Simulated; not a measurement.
# Run report: Si, single-point calculation

The run: single-point calculation of Si (I4/mmm, 1 atom in the cell). Method and program: DFT, PBE, dispersion d3bj, plane waves, PAW, spin-polarised.

The structure derives from a Materials Project entry. Some settings of this run were made unusual or wrong on purpose.

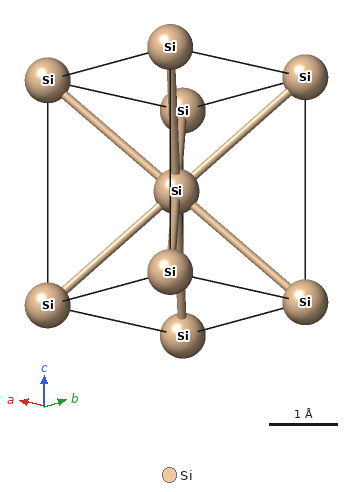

Fig. 1: The structure (ball-and-stick view of the cell 2 times as large as that of the calculation, set on its symmetry axes, seen at an oblique angle).

What the run reported:

| quantity | value |
| --- | --- |
| outcome | converged |
| space group (tolerance 0.01 Å) | I4/mmm (139) |
| electrons treated | 4 |
| free energy | −635.6783 eV |
| Fermi energy | 13.095 eV |
| gap on the k-point mesh | none (metallic) |
| net moment of the cell | 0.00 μB |
| integrated absolute moment | 0.00 μB |
| pressure | 12.26 GPa |
| largest force (length of the vector) | under 0.001 eV/Å |
| hardware | 1 thread of Arm Neoverse V2, 24 GiB of memory available, shared host |
| wall time | 28 s |
| peak memory | 0.57 GiB |

Notes:

A setting was made wrong on purpose: a spin that needn't suit the system (`magnetization`). It hardly changed the energy here: the run converged to that of the sound run within 1 meV per atom. Warnings of the run: starting moments were lost or changed.

The input:
```yaml
crystal:
  lattice:
    - [0.0, 1.7104683992, 1.9005204435]
    - [1.9005204435, 0.0, 1.9005204435]
    - [1.9005204435, 1.7104683992, 0.0]
  atoms:
    - { symbol: Si, position: [0.0, 0.0, 0.0] }
basis:
  ecutwfc: 420
kpoints:
  mp_grid: { grid: [28, 28, 28] }
hamiltonian:
  xc: pbe
  dispersion: d3bj
scf:
  occupations: { method: gaussian, width: 0.15 }
  max_iter: 60
output:
  forces: true
  eigenvalues: true
  stress: true
magnetization:
  spin_polarized: true
  initial_magnetization: 1
```

Launched with:
```bash
dft run input.yaml --threads 1 --pin off --max-ram 2560MiB --backend cpu --events-out ev --progress --plain --runs-dir out
```

What the program printed:
```
Engine: dft, aarch64-unknown-linux-gnu
Pseudopotentials: kind: paw
Pseudopotential: Si, paw, valence charge 4, recommended cutoff 420 eV (normal), Si.paw
Functional definition: PBE
  parameter kappa = 0.804
  parameter beta = 0.06672455060314922
  exchange = pbe_x(kappa = kappa, mu = beta*pi^2/3)
  correlation = pbe_c(beta = beta)
Crystal: 1 atoms, lattice volume = 12.356 Å³
Basis set: ecut = 420 eV, 249 PW (Γ), exchange–correlation on 36×36×36 points (8 copies of the dense FFT grid, shifted against one another)
Bands: 7, of which v1, the nominal top of the filled ones, is band 2 counted from 1 (1 counted from 0)
Symmetry: 16 space group operations
Space group: I4/mmm (ITA 139), of the structure as read, at distance tolerance 2.3e-5 Å
Magnetic group: BNS 139.531 (UNI 1191), of the structure as read, at distance tolerance 2.3e-5 Å
k-points: 1639 of 21952
Non-local potential: Si, projectors of the file, l = 0: 2, l = 1: 2, l = 2: 2
PAW form: soft (Blöchl's): semilocal exchange-correlation on the pseudo side does not see the compensation charge
PAW one-centre angular grid: Si, 110 points (default); XC on 64 Gauss nodes
Initial density: superposition of atomic densities (chi_scale 0.1, normalization cell)
Starting moments: Σ|m| = 1 μB on 1 of 1 site
Initial wavefunctions: pseudopotential atomic-orbital guess
Functional: x = pbe(κ = 0.804, μ = 0.2195149727645171), c = pbe(β = 0.06672455060314922)
iter 1 solved again at ethr=1.42e-3 eV; its pass at ethr=3.10e-3 eV (dr2=5.69e-2 eV) is discarded
SCF iter   1: F=—  HF=-634.689895 eV  |F-HF|=—  |Δ(HF+E_count)|=         —  Δρ=1.33e-2 (↑1.33e-2 ↓1.10e-2)  dr2=5.74e-2  dr2_m=4.69e-4  M=1.000 μB ∫|m|=1.000 μB  β_m=1.00  ethr=1.42e-3  ⟨swp⟩=1.0  Hψ=245317  notcnv=0
preconditioner: auto → none  [metal: Δε(μ)=0.012 eV  Ē_g=16.711 eV  σ=0.150 eV  W_gap=0.04  n_scr=0 (ndim 8)  ℏωp=21.1 eV  f_vac=0.000  D(μ)=0.40/eV (n_scr^D=0)]
SCF iter   2: F=—  HF=-635.467899 eV  |F-HF|=—  |Δ(HF+E_count)|=         —  Δρ=3.35e-2 (↑3.35e-2 ↓3.20e-2)  dr2=3.13e-2  dr2_m=1.12e-1  M=0.222 μB ∫|m|=0.222 μB  β_m=0.30  ethr=1.42e-3  ⟨swp⟩=1.0  Hψ=23095  notcnv=0
Mixer restart at iter 2: flushing history
SCF iter   3: F=—  HF=-635.553715 eV  |F-HF|=—  |Δ(HF+E_count)|=   8.58e-2  Δρ=2.54e-2 (↑2.54e-2 ↓2.45e-2)  dr2=1.44e-2  dr2_m=6.62e-2  M=0.170 μB ∫|m|=0.170 μB  β_m=0.30  ethr=7.83e-4  ⟨swp⟩=1.0  Hψ=22948  notcnv=0
SCF iter   4: F=—  HF=-635.603600 eV  |F-HF|=—  |Δ(HF+E_count)|=   4.99e-2  Δρ=1.84e-2 (↑1.83e-2 ↓1.84e-2)  dr2=4.60e-5  dr2_m=3.81e-2  M=0.130 μB ∫|m|=0.130 μB  β_m=0.30  ethr=3.59e-4  ⟨swp⟩=2.1  Hψ=33697  notcnv=0
SCF iter   5: F=—  HF=-635.634272 eV  |F-HF|=—  |Δ(HF+E_count)|=   3.07e-2  Δρ=1.41e-2 (↑1.41e-2 ↓1.41e-2)  dr2=1.64e-5  dr2_m=2.24e-2  M=0.100 μB ∫|m|=0.100 μB  β_m=0.30  ethr=1.15e-6  ⟨swp⟩=2.0  Hψ=29627  notcnv=0
SCF iter   6: F=—  HF=-635.652324 eV  |F-HF|=—  |Δ(HF+E_count)|=   1.81e-2  Δρ=1.08e-2 (↑1.08e-2 ↓1.08e-2)  dr2=5.82e-7  dr2_m=1.32e-2  M=0.078 μB ∫|m|=0.078 μB  β_m=0.30  ethr=4.11e-7  ⟨swp⟩=2.0  Hψ=29692  notcnv=0
SCF iter   7: F=—  HF=-635.662933 eV  |F-HF|=—  |Δ(HF+E_count)|=   1.06e-2  Δρ=8.28e-3 (↑8.28e-3 ↓8.27e-3)  dr2=2.66e-7  dr2_m=7.76e-3  M=0.060 μB ∫|m|=0.060 μB  β_m=0.30  ethr=1.46e-8  ⟨swp⟩=3.0  Hψ=35945  notcnv=0
SCF iter   8: F=—  HF=-635.669188 eV  |F-HF|=—  |Δ(HF+E_count)|=   6.26e-3  Δρ=6.36e-3 (↑6.36e-3 ↓6.36e-3)  dr2=7.63e-9  dr2_m=4.58e-3  M=0.047 μB ∫|m|=0.047 μB  β_m=0.30  ethr=6.65e-9  ⟨swp⟩=3.1  Hψ=36239  notcnv=0
Mixer restart at iter 8: flushing history
spin-set hold released at iteration 8 (site moments contracting): the magnetisation degrees of freedom join the quasi-Newton model from the next iteration; the mixer history was flushed
SCF iter   9: F=—  HF=-635.672885 eV  |F-HF|=—  |Δ(HF+E_count)|=   3.70e-3  Δρ=4.89e-3 (↑4.89e-3 ↓4.89e-3)  dr2=1.82e-8  dr2_m=2.71e-3  M=0.036 μB ∫|m|=0.036 μB  β_m=0.65  ethr=1.91e-10  ⟨swp⟩=3.0  Hψ=36465  notcnv=0
SCF iter  10: F=—  HF=-635.678294 eV  |F-HF|=—  |Δ(HF+E_count)|=   5.41e-3  Δρ=5.86e-5 (↑5.65e-5 ↓5.86e-5)  dr2=4.09e-9  dr2_m=3.74e-7  M=0.000 μB ∫|m|=0.000 μB  β_m=0.82  ethr=1.91e-10  ⟨swp⟩=4.1  Hψ=43055  notcnv=0
SCF iter  11: F=—  HF=-635.678292 eV  |F-HF|=—  |Δ(HF+E_count)|=   2.04e-6  Δρ=1.55e-5 (↑1.51e-5 ↓1.55e-5)  dr2=5.48e-11  dr2_m=2.64e-8  M=0.000 μB ∫|m|=0.000 μB  β_m=0.91  ethr=1.02e-10  ⟨swp⟩=6.0  Hψ=121451  notcnv=0
SCF iter  12: F=—  HF=-635.678292 eV  |F-HF|=—  |Δ(HF+E_count)|=   1.16e-7  Δρ=1.47e-6 (↑1.47e-6 ↓1.45e-6)  dr2=1.08e-12  dr2_m=2.40e-10  M=-0.000 μB ∫|m|=0.000 μB  β_m=0.96  ethr=1.37e-12  ⟨swp⟩=4.9  Hψ=108397  notcnv=0
SCF iter  13: F=-635.678292 eV  HF=-635.678292 eV  |F-HF|=9.32e-12  |Δ(HF+E_count)|=  8.72e-10  Δρ=1.71e-7 (↑1.71e-7 ↓1.57e-7)  dr2=3.02e-14  dr2_m=3.02e-12  M=0.000 μB ∫|m|=0.000 μB  ethr=1.00e-12  ⟨swp⟩=2.9  Hψ=45569  notcnv=0
SCF 1 converged in 13 iterations: F = -635.678292 eV  dr2 = 3.02e-14
  greatest PAW one-centre occupation: 0.666 electrons in one spin orbital (limit 2), on the Si atom at site 0 (counted from 0), in its partial waves of l = 0
```

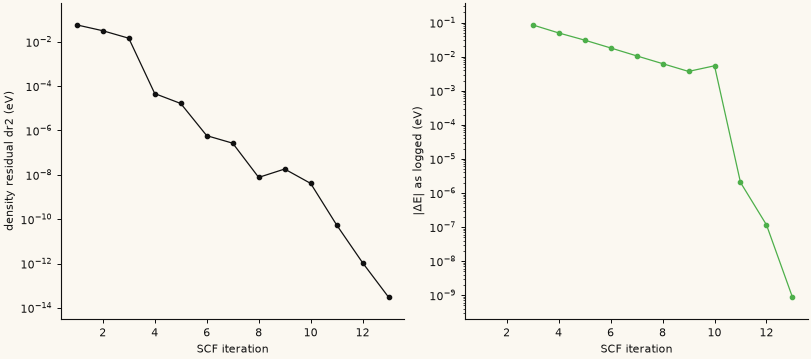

Fig. 2: Convergence of the self-consistent field: density residual dr2 and size of the energy change against the SCF iteration. The residual comes down, with one marked jump up, by a factor of about 2.5, at step 9.

```
WARN: the starting moments were not kept: the SCF closed with an absolute magnetisation of 1.4e-6 μB, where they sum to 1 μB in size (1 site). That is at most 0.1 of that sum. Measured as dr2_m measures the in/out step, that magnetisation stands 5.3e-13 eV from none, at or under the dr2_threshold of 1.0e-7 eV: it is no larger than a step whose dr2_m would equal this threshold. The system may hold no moment; this SCF shows only that its start led to no more than that. To try another start: raise the starting moments (crystal.atoms[].spin, magnetization.per_species, magnetization.initial_magnetization, or on a non-collinear deck that types none of these the spinor_matrix: blocks that start its atoms; where the total moment is fixed, keep their sum and leave initial_magnetization as it is; typed ones take the place of any that the run laid by itself, positive ones on a crystal's lanthanoids without a Hubbard term where scf.initial_density.shell_occupations: [] is typed) or, if the notice of its spin-set hold's release reads "site moments contracting" or "site moments show no strong build", lengthen the hold (scf.mixing.spin_hold: { on: { confirm: 4 } }). Each may lead to a state that holds a moment. A second SCF, from the converged charge density, with the starting moments and any scf.initial_density.shell_occupations laid on it anew, would have followed, and was not run: the deck does not ask for one (magnetization.retry_lost_moments is false, the default). To let it run, set magnetization.retry_lost_moments: true and run the deck again, where that key's refused combinations let it; where memory then withholds it, that run's warning says so.
SCF converged after 13 iterations
Magnetization: 0.0000 μB (2.0000 up, 2.0000 down)
Absolute magnetization: 0.0000 μB (∫|ρ↑−ρ↓|, with the PAW one-centre terms)
Spin contamination: 0.0000 ħ² per cell (⟨S²⟩ above its minimum at these occupations)
Per-site moments (μB) at R_I (Å): [(-1.0860661138030357e-7, 1.0547166110646526)]
Free energy (F): -635.678292 eV
Harris-Foulkes:  -635.678292 eV  (|F-HF|=9.32e-12)
Internal energy: -635.673726 eV  (E = F + TS)
E sigma→0 (E₀):  -635.676009 eV
Entropy (-TS):   -0.004566 eV (-4.566 meV/atom)
Fermi energy:    13.094974 eV
--- Per-component energies (eV) ---
  E_band       = 26.957975
  E_kinetic    = 44.697063
  E_local      = 8.061267  (includes V_loc(G=0)·N_el)
  E_nonlocal   = 25.578357
  E_hartree    = 0.240368
  E_xc         = -57.456393
  E_vxc        = -49.751794  (∫ρ·V_xc dr)
  E_paw        = -512.381856  (= ΣΔE_a)
  E_vpaw       = -2.107659  (= ΣTr[D̂ρ^β])
  E_aug_tail   = 0.000006  (compensation charges beyond the density's cutoff)
  E_ewald      = -143.907769
  E_disp       = -0.504768  (pairwise vdW)
  E_smearing   = -0.004566  (= −TS)
  E_closure    = 0.000000  (closes the sum)
  Σ components = -635.678292   (vs F -635.678292, Δ=0.00e0)
--- Forces (eV/Å), atoms counted from 1 ---
  atom   1  Si    -0.00000000    -0.00000000     0.00000000
  max |Σ_I F_I| component: 1.69e-32 eV/Å
--- Stress (GPa, compression-positive) ---
       12.154935      -0.000000      -0.000000
       -0.000000      12.462320       0.000000
       -0.000000       0.000000      12.154935
  P = ⅓ Tr σ = 12.2574 GPa (122.574 kbar)
--- Band table (eV; the first three rows and the last of 3278) ---
  k-point 0 ↑: bands = ["-2.9498", "25.2785", "25.2785", "26.0791", "26.4194", "26.4194", "26.7021"]
  k-point 1 ↑: bands = ["-2.9083", "24.3611", "24.9632", "25.8257", "26.6274", "26.7679", "27.3234"]
  k-point 2 ↑: bands = ["-2.7837", "22.8393", "24.4232", "25.3044", "27.2823", "27.3693", "27.7882"]
  k-point 1638 ↓: bands = ["8.1763", "10.2790", "15.2722", "15.2722", "16.2868", "19.3223", "39.2862"]
```
